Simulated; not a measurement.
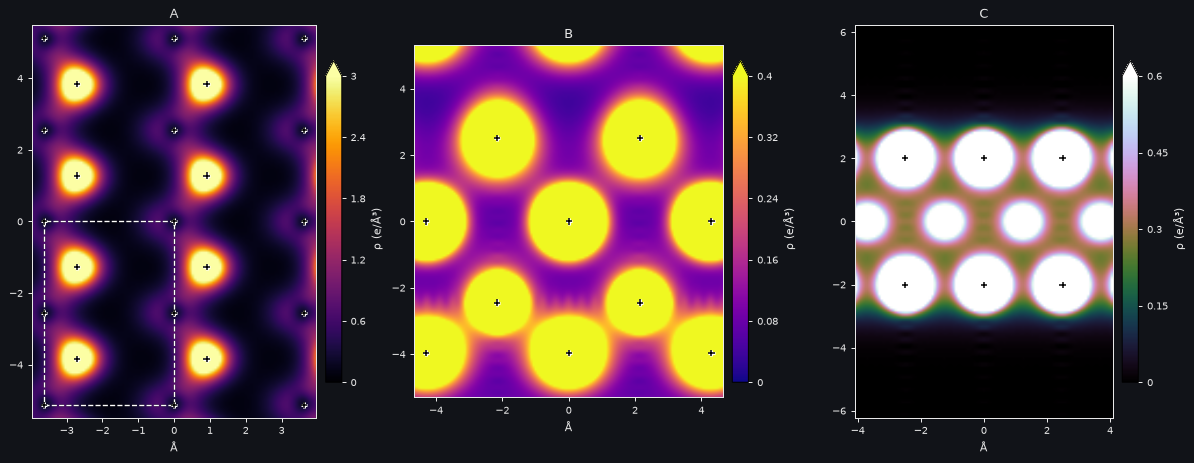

The valence pseudo-density of 3 systems, each on a plane through atoms (crosses mark nuclei in the plane).

Theory: DFT PBE, scalar-relativistic, plane waves, PAW.

System 1: Co (slab), the (11̄0) plane of the calculation cell, a cut from vacuum to vacuum. Spin-polarised.

System 2: LaCuSb$_{2}$, the (100) plane of the conventional cell. Space group P4/nmm; a structure from a database of computed crystals, not necessarily the ambient phase; changed on purpose from its base cell (volume × 0.91, shape and atoms relaxed); computed pressure about 7 GPa in this cell; computed without spin polarisation.

```yaml
crystal:
  lattice:
    - [4.30424, 0.00000, 0.00000]
    - [0.00000, 4.30424, 0.00000]
    - [0.00000, 0.00000, 9.91054]
  atoms:
    - { symbol: La, position: [0.00000, 0.50000, 0.74692] }
    - { symbol: La, position: [0.50000, 0.00000, 0.25308] }
    - { symbol: Cu, position: [0.50000, 0.50000, 0.50000] }
    - { symbol: Cu, position: [0.00000, 0.00000, 0.50000] }
    - { symbol: Sb, position: [0.50000, 0.50000, 0.00000] }
    - { symbol: Sb, position: [0.00000, 0.00000, 0.00000] }
    - { symbol: Sb, position: [0.00000, 0.50000, 0.34679] }
    - { symbol: Sb, position: [0.50000, 0.00000, 0.65321] }
```

System 3: BN, the (101) plane of the conventional cell. Space group F-43m.

```
B N
1.0
     3.62465    0.00000    0.00000
     0.00000    0.00000   -3.62465
     0.00000    3.62465    0.00000
B N
4 4
Direct
  0.50000 0.50000 0.00000
  0.00000 0.50000 0.50000
  0.00000 0.00000 0.00000
  0.50000 0.00000 0.50000
  0.25000 0.75000 0.25000
  0.75000 0.75000 0.75000
  0.75000 0.25000 0.25000
  0.25000 0.25000 0.75000
```

### Which map belongs to which system?

Panel A is system 3, BN: the plane holds B and N. B–N (1.57 Å): the density is about 1.4 e/Å³ at the midpoint. Panel B is system 2, LaCuSb$_{2}$: the plane holds La, Cu and Sb. Cu–Sb (2.63 Å): ρ is about 0.35 e/Å³ halfway. Panel C is system 1, Co: the plane holds Co. Co–Co (2.49 Å): the density is about 0.33 e/Å³ at the midpoint.

Wall-clock times: PBE single point (2 runs, 2 to 3 atoms), 19 to 28 s each on one thread; PBE fixed-volume relaxation (8 atoms), 42 s on 4 threads. They ran on Intel Xeon 6975P-C (Granite Rapids) or Intel Xeon Platinum 8259CL (Skylake/Cascade Lake). Launch command of the longest: `dft run input.yaml --threads 4 --pin off --max-ram 10240MiB --backend cpu --events-out ev --progress --plain --runs-dir out`. This isn't a like-for-like benchmark. The hosts were shared, so the times are rough. The program was a development build.
